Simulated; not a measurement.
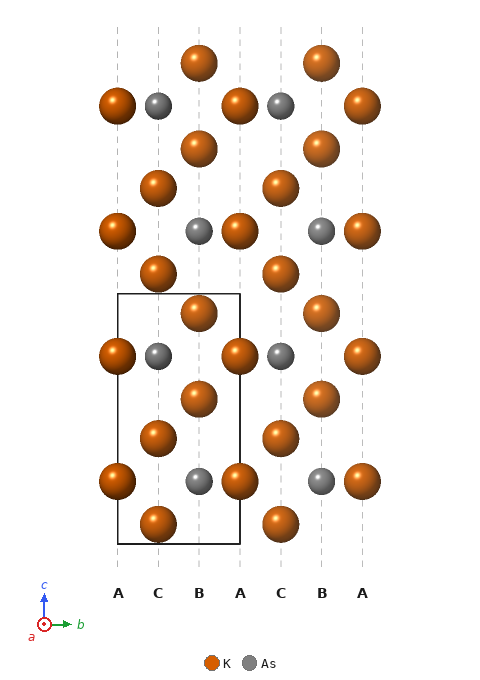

The picture looks along a close-packed row of the hexagonal mesh; c points upwards. The dashed lines mark the three columns A (0, 0), B (1/3, 2/3) and C (2/3, 1/3). The sequence starts with the first layer at or above the cell's origin.

K3As: coordinates from a relaxation with DFT, PBE, plane waves, PAW.

> List the layers of one repeat.

K(C) – K(A)+As(B) – K(C) – K(B) – K(A)+As(C) – K(B) (six layers in 10.38 Å).

> How are the As layers alone stacked?

As layers alone: BC, the hexagonal close-packed type.

> Which positions between or in the As layers do the other atoms fill?

K: four tetrahedral sites and two in-plane triangular sites in each hexagonal cell.

The PBE relaxation behind this (8 atoms in its input) took 17 s (wall time) on 2 threads of AMD EPYC 7R13 (Zen 3), with a peak memory of 0.85 GiB. The host was shared, and the program was a development build.
